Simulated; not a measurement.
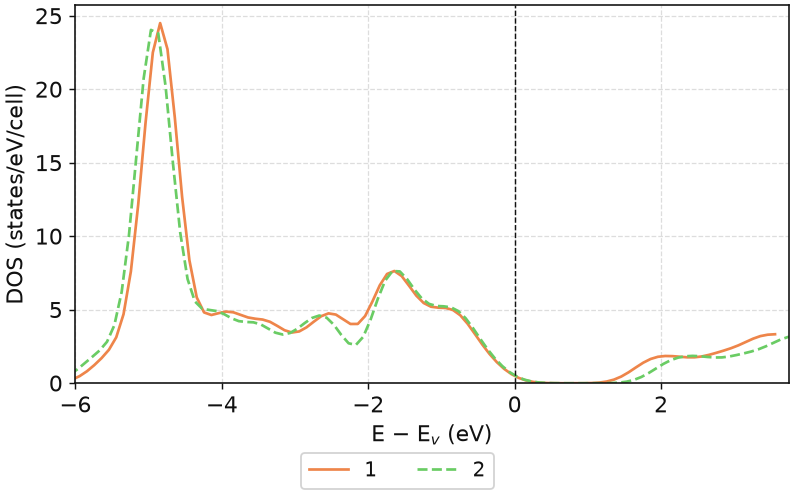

Total densities of states of LuCuS₂, space group P3m1, 4 atoms in the cell, relaxed with r2SCAN, then under +3.45 % biaxial xy strain (a = 3.972 Å, c = 6.069 Å (hexagonal axes)), by two methods on the same cell. The DOS curves are built from the levels of the k mesh with Gaussians 0.55 eV wide, which also blur the band edges; ripples of that width can come from the mesh. Each is counted from its own valence-band top.

### Which curve is which? The methods: r2SCAN, PBE.

1 is PBE; 2 is r2SCAN. PBE gives a gap of 1.50 eV and r2SCAN gives a gap of 1.86 eV.

Settings. PBE: built-in PAW set, no spin polarisation, no spin-orbit coupling, 12×12×4 k mesh, 420 eV cutoff, Fermi-Dirac smearing of 0.02 eV. r2SCAN: built-in PAW set, no spin polarisation, no spin-orbit coupling, 12×12×4 k mesh, 500 eV cutoff, fixed occupations.

Gaps are the smallest over all k points computed. The cell is at −5 GPa in r2SCAN and −3 GPa in PBE. Spin-orbit coupling is left out, which matters for Lu. LDA, GGA and most meta-GGA functionals understate gaps. Semilocal functionals put the filled 4f levels of Lu too high. The cell comes from a database of computed structures, and whether it is the stable form of this composition wasn't checked. r2SCAN: the PAW data sets were made with another functional.

Wall time of the runs with 4 atoms in the input: PBE single point, 8.3 s; r2SCAN single point, 19 s. They ran on 4 threads of Arm Neoverse V1. Launch command: `dft run input.yaml --threads 4 --pin off --max-ram 4608MiB --backend cpu --events-out ev --progress --plain --runs-dir out`. Each time covers all that its run computed. The hosts were shared with other jobs. The program was a development build.
